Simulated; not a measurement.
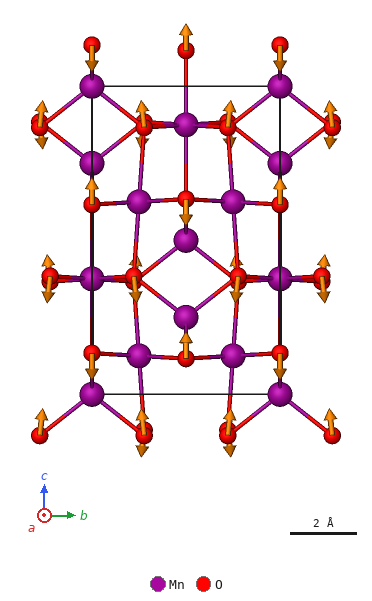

This is a relaxation of crystalline Mn$_{3}$O$_{4}$ (built on the database_141 type) (coarse preliminary run). The starting structure is drawn; orange arrows show the displacements (the part carried along by the change of the cell is left out), 20 times their true length.

A ball-and-stick model of the conventional cell (2 times the calculation's cell), seen along the a axis. Lengths and directions refer to the drawn axes.

Case: structure reported for this formula (I4_1/amd, No. 141).

Level of theory: DFT PBE, scalar-relativistic, plane waves, PAW.

Input file:
```yaml
crystal:
  lattice:
    - [-2.8825, 2.8825, 4.721]
    - [2.8825, -2.8825, 4.721]
    - [2.8825, 2.8825, -4.721]
  atoms:
    - { symbol: Mn, position: [0.0, 0.0, 0.0], spin: 4.28 }
    - { symbol: Mn, position: [0.75, 0.25, 0.5], spin: 4.28 }
    - { symbol: Mn, position: [0.875, 0.625, 0.25], spin: 3.58 }
    - { symbol: Mn, position: [0.375, 0.625, 0.25], spin: 3.58 }
    - { symbol: Mn, position: [0.375, 0.625, 0.75], spin: 3.58 }
    - { symbol: Mn, position: [0.375, 0.125, 0.75], spin: 3.58 }
    - { symbol: O, position: [0.6061, 0.3839, 0.2222], spin: 0.15 }
    - { symbol: O, position: [0.1339, 0.4117, 0.2778], spin: 0.15 }
    - { symbol: O, position: [0.1617, 0.3839, 0.7778], spin: 0.15 }
    - { symbol: O, position: [0.1339, 0.8561, 0.7222], spin: 0.15 }
    - { symbol: O, position: [0.1439, 0.8661, 0.2778], spin: 0.15 }
    - { symbol: O, position: [0.6161, 0.3939, 0.7778], spin: 0.15 }
    - { symbol: O, position: [0.5883, 0.8661, 0.7222], spin: 0.15 }
    - { symbol: O, position: [0.6161, 0.8383, 0.2222], spin: 0.15 }
basis:
  ecutwfc: 420
kpoints:
  mp_grid: { grid: [4, 4, 4] }
hamiltonian:
  xc: pbe
scf:
  occupations: { method: gaussian, width: 0.1 }
  lower_state_search: "off"
output:
  forces: true
  stress: true
  eigenvalues: true
  populations: true
magnetization:
  spin_polarized: true
relax:
  adjacent_minimum: "off"
  f_tol: 0.04
  max_steps: 70
  cell: { stress_tol: 0.4 }
```

Launched with:
```bash
dft run input.yaml --threads 1 --pin off --max-ram 2560MiB --backend cpu --events-out ev --progress --plain --runs-dir out
```

Which element moves most?

Oxygen: up to 0.043 Å, against 0.000 Å for manganese.

What did the optimiser do to the structure, and how much energy did it gain?

Over 3 accepted moves (5 points after the start) the energy falls by 10.0 meV per atom. The largest force component goes from 0.44 to 0.024 eV/Å. Pressure: 5.34 GPa at the start and −0.08 GPa at the end. At 2 points the geometry stayed and the basis and grid were re-selected for the new cell (energy shift of 1.8 meV per atom at most each time). The largest moves relative to the cell, 0.043 Å, are those of 8 atoms (O7, O8, O9, O10 and others). O14 goes roughly along +c. Mn stays in place. The volume changes by +3.7 %, with a = b 5.765 → 5.819 Å (+0.9 %), c 9.442 → 9.608 Å (+1.8 %). Near-neighbour distances that change, for instance: Mn3–O11 2.282 → 2.364 Å, Mn3–O10 1.930 → 1.950 Å, Mn1–O10 2.040 → 2.036 Å. The space group stays I4_1/amd (No. 141). The run took 3.8 min on 1 thread of Intel(R) Xeon(R) Platinum 8259CL CPU @ 2.50GHz (Skylake/Cascade Lake), with other jobs on the host, peak memory 0.75 GiB.
